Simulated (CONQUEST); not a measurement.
# Single-point calculation at one volume of an equation of state of ZnS

- system: ZnS (4 atoms in the cell)
- method: Kohn-Sham DFT of a periodic cell, PBE, PseudoDojo NC PBE, no spin polarisation (CONQUEST 1.3)

The structure derives from an entry of the Crystallography Open Database. It belongs to a series of runs on one base structure; here: volume scaled by 1.06.

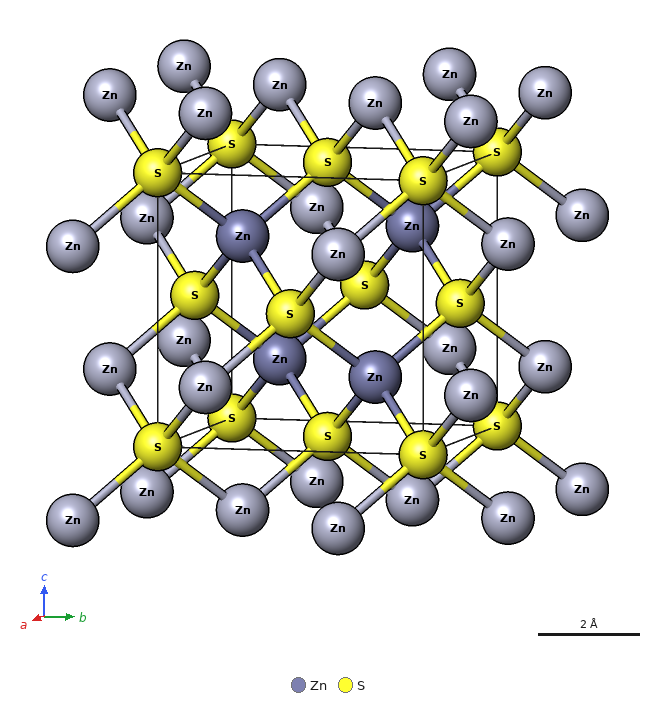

*The structure (ball-and-stick view of the cell 2 times as large as that of the calculation, set on its symmetry axes, seen slightly off an axis; neighbours outside the cell are drawn fainter).*

## Input
```
IO.Title ZnS
IO.Coordinates coords.dat
IO.FractionalAtomicCoords T
IO.Iprint 2
IO.Iprint_init 1
General.NumberOfSpecies 2
General.PseudopotentialType hamann
AtomMove.TypeOfRun static
AtomMove.FullStress T
Grid.PointsAlongX 36
Grid.PointsAlongY 36
Grid.PointsAlongZ 60
DM.SolutionMethod diagon
Diag.MPMesh T
Diag.GammaCentred T
Diag.MPMeshX 7
Diag.MPMeshY 7
Diag.MPMeshZ 5
Diag.kT 0.00183747
minE.SCTolerance 1e-6
SC.MaxIters 100
IO.AtomChargeOutput T
%block ChemicalSpeciesLabel
1 65.390 Zn
2 32.070 S
%endblock
```

Run on 1 thread of Intel Xeon (Granite Rapids), 192 GiB of memory available, shared host.

Command:
```bash
Conquest
```

## Log
```
Simulation cell dimensions:     7.3627 a0 x     7.3627 a0 x    10.4124 a0

      Atomic coordinates (a0)
         Atom         X         Y         Z  Species
            1    0.0000    3.6813    2.6031        1
            2    3.6813    0.0000    7.8093        1
            3    0.0000    0.0000    0.0000        2
            4    3.6813    3.6813    5.2062        2

         Monkhorst-Pack mesh:   7 x   7 x   5 gamma-centred
        This calculation includes non-local pseudopotentials,
         with a maximum core radius of      6.25288158

    Job title: ZnS
    Job to be run: static calculation

    Ground state search:
      Support functions represented with PAO basis
      1:1 PAO to SF mapping
      Non-spin-polarised electrons
      Solving for the K matrix using diagonalisation
      Using Fermi-Dirac smearing

    Integration grid size:     36 x   36 x   60

    Integration grid spacing:  0.205 a0 x 0.205 a0 x 0.174 a0

    Number of species:  2
    --------------------------------------------------------
    |   #  mass (au)  Charge (e)  SF Rad (a0)  NSF  Label  |
    --------------------------------------------------------
    |   1     65.390      20.000        6.545   16  Zn     |
    |   2     32.070       6.000        6.340    8  S      |
    --------------------------------------------------------
          SCF tolerance:                 0.00000100
          SCF iterations:               100

    The functional used will be GGA PBE96

           radial cut-off to be used is taken to be max PAO cut-off radius for this species:    6.252882

           greatest ang. mom. for making density from PAOs:  2

           radial cut-off to be used is taken to be max PAO cut-off radius for this species:    6.083497

           greatest ang. mom. for making density from PAOs:  1
    Minimum blocs/proc is     1215. Maximum blocs/proc is     1215
    set_atom_dens: In set_atomic_density, electrons :      52.000000000000
 matrix_size & matrix_size_padH =           48          48

    Screened ion int: energy:    -377.185779527705 Ha

    new_SC_potl: Starting.  Tolerance:  0.10000E-05

    PulayMixSC: Starting Pulay mixing, A_up =  0.500 A_dn =  0.500
    PulayMixSC: Spin non-polarised calculation.
          Harris-Foulkes Energy            :      -440.188281077143813 Ha
          (TS=0 as O(N) or entropic contribution is negligible)
          DFT Total Energy                 :      -440.066913816911494 Ha
          Total number of electrons        :        51.999999999998280
    PulayMixSC: Pulay iteration     1 residual:              0.24514E-02
          Harris-Foulkes Energy            :      -440.129459787232008 Ha
          (TS=0 as O(N) or entropic contribution is negligible)
          DFT Total Energy                 :      -440.128333641006122 Ha
          Total number of electrons        :        52.000003154148793
    PulayMixSC: Pulay iteration     2 residual:              0.91678E-03
          Harris-Foulkes Energy            :      -440.128744911604656 Ha
          (TS=0 as O(N) or entropic contribution is negligible)
          DFT Total Energy                 :      -440.128512177156495 Ha
          Total number of electrons        :        52.000004400995813
    PulayMixSC: Pulay iteration     3 residual:              0.46573E-03
          Harris-Foulkes Energy            :      -440.128531198554981 Ha
          (TS=0 as O(N) or entropic contribution is negligible)
          DFT Total Energy                 :      -440.128530161146614 Ha
          Total number of electrons        :        52.000005850304341
    PulayMixSC: Pulay iteration     4 residual:              0.11023E-04
          Harris-Foulkes Energy            :      -440.128530452042639 Ha
          (TS=0 as O(N) or entropic contribution is negligible)
          DFT Total Energy                 :      -440.128530467777864 Ha
          Total number of electrons        :        52.000005844381178
    PulayMixSC: Pulay iteration     5 residual:              0.31539E-05
          Harris-Foulkes Energy            :      -440.128530483240581 Ha
          (TS=0 as O(N) or entropic contribution is negligible)
          DFT Total Energy                 :      -440.128530466267421 Ha
          Total number of electrons        :        52.000005861918524
    PulayMixSC: Pulay iteration     6 residual:              0.12717E-05
          Harris-Foulkes Energy            :      -440.128530474771992 Ha
          (TS=0 as O(N) or entropic contribution is negligible)
          DFT Total Energy                 :      -440.128530474782394 Ha
          Total number of electrons        :        52.000005860112147
    PulayMixSC: Pulay iteration     7 residual:              0.39103E-07
    PulayMixSC: Reached SCF tolerance of  0.39103E-07 after      7 iterations
      | Number of electrons      =        52.000006
      |* band energy as 2Tr[K.H] =       -71.209751387765039 Ha
      |  screened ion-ion energy =      -377.185779527705336 Ha
      |  Ha correction           =         2.826483605272338 Ha
      |  XC correction           =         5.440516996358534 Ha
      |* Harris-Foulkes energy   =      -440.128530474771992 Ha
      |* DFT total energy        =      -440.128530474782394 Ha
      |  estimated accuracy      =         0.000000000010402 Ha

    force: Forces on atoms (Ha/a0)
    force:  Atom   X              Y              Z
    force:     1  -0.0000000000   0.0000000000  -0.0000000000
    force:     2   0.0000000000  -0.0000000000   0.0000000000
    force:     3  -0.0000000000  -0.0000000000   0.0000000000
    force:     4  -0.0000000000   0.0000000000  -0.0000000000

    force: Maximum force :        0.00000000(Ha/a0) on atom         2 in z direction
    force: Force Residual:        0.00000000 Ha/a0
    force: Total stress:         -1.69658782     0.00000000     0.00000000 GPa
                             0.00000000    -1.69658782     0.00000000
                             0.00000000     0.00000000    -1.71496845
    force: Average pressure:      1.70271470 GPa

    force: Finished force
    get_E_and_F: Change in energy during last step of electronic optimisation:  0.84686E-08

    BIBLIOGRAPHY: Please consider citing the following references in the conquest.bib file

    CONQUEST:         Bowler2002pt, Miyazaki2004, Nakata2020
    Basis:            Bowler2019
    DM:               Bowler:2006xr
    Pseudopotentials: Hamann2013, Bowler2019
    XC functional:    Perdew1996
```

## File coords.dat
```
    7.3626558017     0.0000000000     0.0000000000
    0.0000000000     7.3626558017     0.0000000000
    0.0000000000     0.0000000000    10.4123676887
4
  0.0000000000   0.5000000000   0.2500000000 1 T T T
  0.5000000000   0.0000000000   0.7500000000 1 T T T
  0.0000000000   0.0000000000   0.0000000000 2 T T T
  0.5000000000   0.5000000000   0.5000000000 2 T T T
```

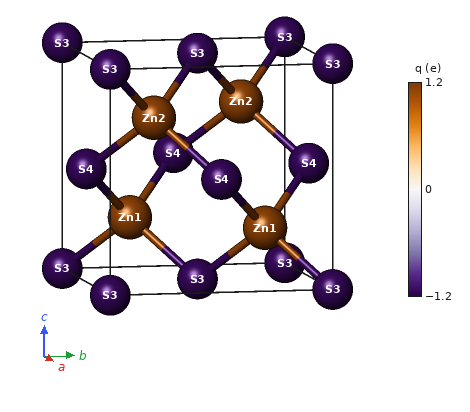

*Mulliken charges, as the colour of each atom (ball-and-stick view of the cell 2 times as large as that of the calculation, set on its symmetry axes, seen slightly off an axis; atoms are numbered from 1 in the order of the input).*

By element: Zn +1.14 and S −1.14 e.

## Results in brief

```csv
quantity,value
outcome,converged
space group (tolerance 0.01 Å),F-43m (216)
electrons treated,52
free energy,−11976.5074 eV
Fermi energy,−4.195 eV
gap on the k-point mesh,1.75 eV
pressure,1.70 GPa
largest force (length of the vector),under 0.001 eV/Å
wall time,19 s
peak memory,0.33 GiB
```

Points of doubt noted for this run: small atomic basis.
